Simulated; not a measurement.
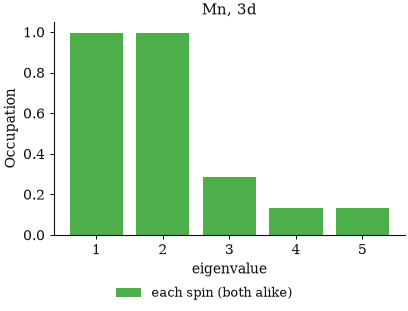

Eigenvalues of the local occupation matrix of the d shell (Löwdin-orthogonalised atomic projectors).

System: YMnO3, space group P6_3/mmc (No. 194), 10 atoms in the cell, YMnO3 type.

```yaml
crystal:
  lattice:
    - [3.63011, 0.00000, 0.00000]
    - [-1.81506, 3.14377, 0.00000]
    - [0.00000, 0.00000, 11.35350]
  atoms:
    - { symbol: Y, position: [0.00000, 0.00000, 0.00000] }
    - { symbol: Y, position: [0.00000, 0.00000, 0.50000] }
    - { symbol: Mn, position: [0.33333, 0.66667, 0.25000] }
    - { symbol: Mn, position: [0.66667, 0.33333, 0.75000] }
    - { symbol: O, position: [0.00000, 0.00000, 0.25000] }
    - { symbol: O, position: [0.00000, 0.00000, 0.75000] }
    - { symbol: O, position: [0.33333, 0.66667, 0.08707] }
    - { symbol: O, position: [0.66667, 0.33333, 0.58707] }
    - { symbol: O, position: [0.33333, 0.66667, 0.41293] }
    - { symbol: O, position: [0.66667, 0.33333, 0.91293] }
```

Computed with an electronic-structure code: DFT PBEsol+U, scalar-relativistic, plane waves, PAW, Ueff = 7 eV on Mn d, no spin polarisation, 6×6×2 k mesh, 420 eV cutoff.

Q: How many states of the shell are filled, counting eigenvalues over 0.6?

A: Counting eigenvalues over 0.6 as filled, Mn has 4 filled d states (d⁴); the eigenvalues sum to 5.1. The small eigenvalues come from mixing with neighbours' orbitals.

Start of the run: no spin polarisation. Such runs often end in metastable states, so this need not be the lowest one. The atoms aren't at rest in this cell (largest force 1.9 eV/Å), so the relaxed material can differ. The cell is at −7 GPa in this functional.

The run behind this (10 atoms in its input) took 2.6 s of wall time on 8 threads of Arm Neoverse V2, with a peak memory of 0.73 GiB. Launch command: `dft run input.yaml --threads 8 --pin off --max-ram 12288MiB --backend cpu --events-out ev --progress --plain --runs-dir out`. The host was shared, and the program was a development build.
